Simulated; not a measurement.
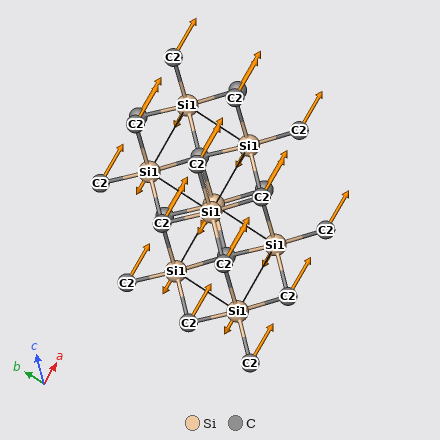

The system is SiC (F-43m, No. 216; 2 atoms in the cell); the picture shows the reference structure; orange arrows give the pattern of the mode. 
- The energy is mapped over a normal mode and a strain (zone-centre modes of the 2-atom cell of this scan).
- First axis: amplitude of mode 6 (786 cm⁻¹), largest displacement in the unstrained cell. Second axis: equal normal strain along x, y and z.
- Nothing is relaxed (the pattern is fixed in fractional coordinates).
- The grid has 11 × 7 points; 42 points were computed and 35 follow by symmetry.
- Points are written as (first, second).
- All energies are given in meV per cell relative to the lowest grid point.
- The calculation used an electronic-structure code, DFT PBEsol, scalar-relativistic, plane waves, PAW. Settings: cutoff 520 eV, k-mesh 10×10×10, gaussian smearing 0.05 eV, no spin polarisation.

Its coordinates:

```
CELL_PARAMETERS angstrom
0.00000 2.17839 2.17839
2.17839 0.00000 2.17839
2.17839 2.17839 0.00000
ATOMIC_POSITIONS crystal
Si 0.00000 0.00000 0.00000
C 0.75000 0.75000 0.75000
```

The input of one point:

```yaml
crystal:
  lattice:
    - [0.0, 2.17839457, 2.17839457]
    - [2.17839457, 0.0, 2.17839457]
    - [2.17839457, 2.17839457, 0.0]
  atoms:
    - { symbol: Si, position: [0.0, 0.0, 0.0] }
    - { symbol: C, position: [0.75, 0.75, 0.75] }
basis:
  ecutwfc: 520.0
kpoints:
  mp_grid: { grid: [10, 10, 10] }
hamiltonian:
  xc: pbesol
  pseudopotentials: { kind: paw, paw: { folder: soft_1 } }
scf:
  occupations: { method: gaussian, width: 0.05 }
output:
  forces: true
  stress: true
  eigenvalues: true
```

Range: amplitude of mode 6 (786 cm⁻¹), largest displacement in the unstrained cell from −0.060 to 0.060 Å; equal normal strain along x, y and z from −2.50 to 2.50 %.

Predict the map.

The lowest grid point is at (0.000 Å, 0.00 %). No other kind of well shows on this grid. The highest grid point, (−0.060 Å, −2.50 %), lies 166 meV above the lowest. The gap on the k-mesh is 1.2 eV at the lowest point and runs from 0.8 to 1.3 eV over the map.

| second ↓, first → | −0.060 | −0.048 | −0.036 | −0.024 | −0.012 | 0.000 | 0.012 | 0.024 | 0.036 | 0.048 | 0.060 |
| --- | --- | --- | --- | --- | --- | --- | --- | --- | --- | --- | --- |
| 2.50 | 137 | 115 | 97 | 85 | 77 | 75 | 77 | 85 | 97 | 115 | 137 |
| 1.67 | 99 | 76 | 58 | 45 | 37 | 34 | 37 | 45 | 58 | 76 | 99 |
| 0.83 | 76 | 52 | 33 | 19 | 11 | 9 | 11 | 19 | 33 | 52 | 76 |
| 0.00 | 70 | 45 | 25 | 11 | 3 | 0 | 3 | 11 | 25 | 45 | 70 |
| −0.83 | 82 | 56 | 35 | 21 | 12 | 9 | 12 | 21 | 35 | 56 | 82 |
| −1.67 | 114 | 86 | 65 | 50 | 41 | 38 | 41 | 50 | 65 | 86 | 114 |
| −2.50 | 166 | 137 | 115 | 99 | 90 | 87 | 90 | 99 | 115 | 137 | 166 |

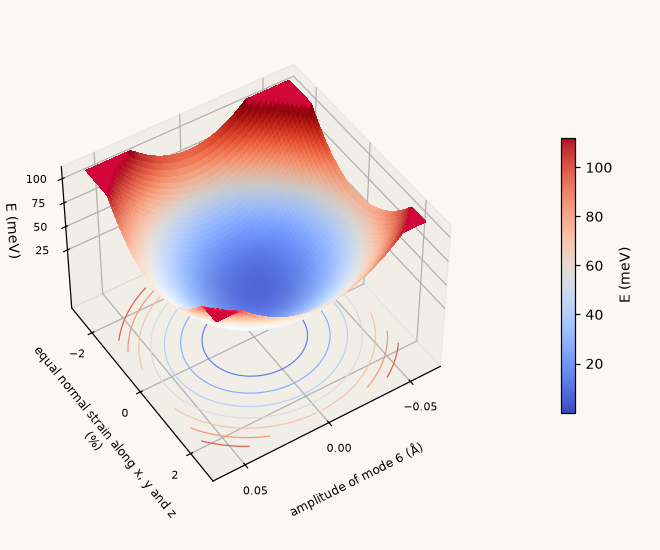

Drawn: a relief with its contours projected below, the highest walls cut off. Between grid points the surface is interpolated.

Time for the 42 points that were run: 2.3 min on 1 thread of Arm Neoverse V2, with other jobs on the host.
